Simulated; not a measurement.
Input structure:

```
In As Cl H
1.0
     8.64386    0.00000    0.00000
     0.00000    6.11213    0.00000
     0.00000    0.00000   25.76569
In As Cl H
8 8 1 1
Cartesian
  2.1610 3.0561 7.0896
  6.4829 3.0561 7.0896
  4.3219 0.0000 9.2506
  0.0000 0.0000 9.2506
  6.4829 3.0934 11.5354
  2.1610 3.1060 11.5484
  0.0028 5.7518 13.1718
  4.3192 5.7518 13.1718
  4.3219 1.5280 7.0896
  0.0000 1.5280 7.0896
  6.4829 4.5841 9.2506
  2.1610 4.5841 9.2506
  0.0037 1.5745 11.4155
  4.3183 1.5745 11.4155
  2.1610 4.4213 13.8734
  6.4829 4.4198 13.8453
  6.4829 4.3715 17.3951
  6.4829 4.5305 18.6761
```

### What crystal do these data define?

The stoichiometry is In8As8HCl. It has 18 atoms to the cell (8 In, 8 As, 1 H, 1 Cl). Cl is linked to one H at 1.29 Å. Every H atom has one Cl at 1.29 Å as neighbours. The numbers of neighbours within bonding distance are In 3 to 4 (mean 3.5) and As 3 to 4 (mean 3.5).

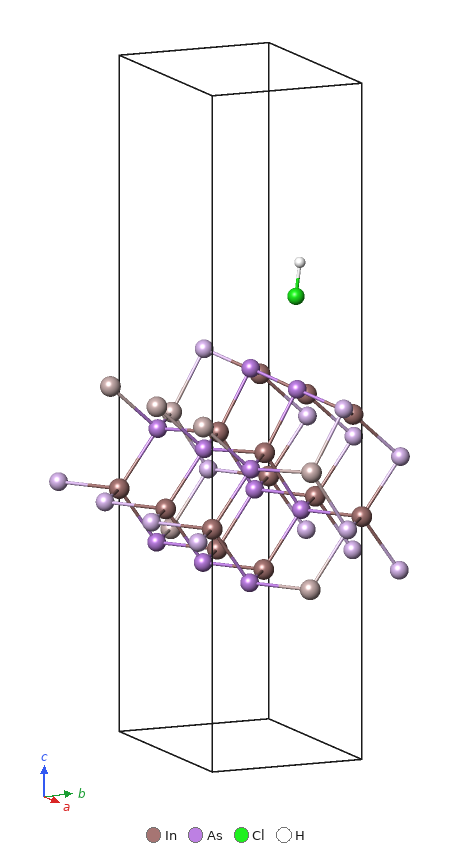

The image is a ball-and-stick drawing of a crystal, viewed slightly off an axis. The simulation cell is outlined; an atom on or near a face, edge or corner is repeated at each equivalent position. Bonded neighbours in the next cells are drawn too, in fainter colours.

Its origin is a structure as deposited in the Crystallography Open Database, from which, or from its relaxed cell, a slab was cut and an adsorbate added. The atoms were relaxed in a fixed cell with DFT PBE+D3(BJ), scalar-relativistic, plane waves, PAW, but for eight held in place.

Some atoms were held in place while the others relaxed, and force components of up to 1.1 eV/Å remain on the held ones.

Timing: the PBE+D3(BJ) relaxation behind this (18 atoms in its input) took 1.7 min of wall time on 4 threads of Intel Xeon 6975P-C (Granite Rapids), with a peak memory of 3.1 GiB. Command: `dft run input.yaml --threads 4 --pin off --max-ram 12288MiB --backend cpu --events-out ev --progress --plain --runs-dir out`. The host was shared, and the program was a development build.
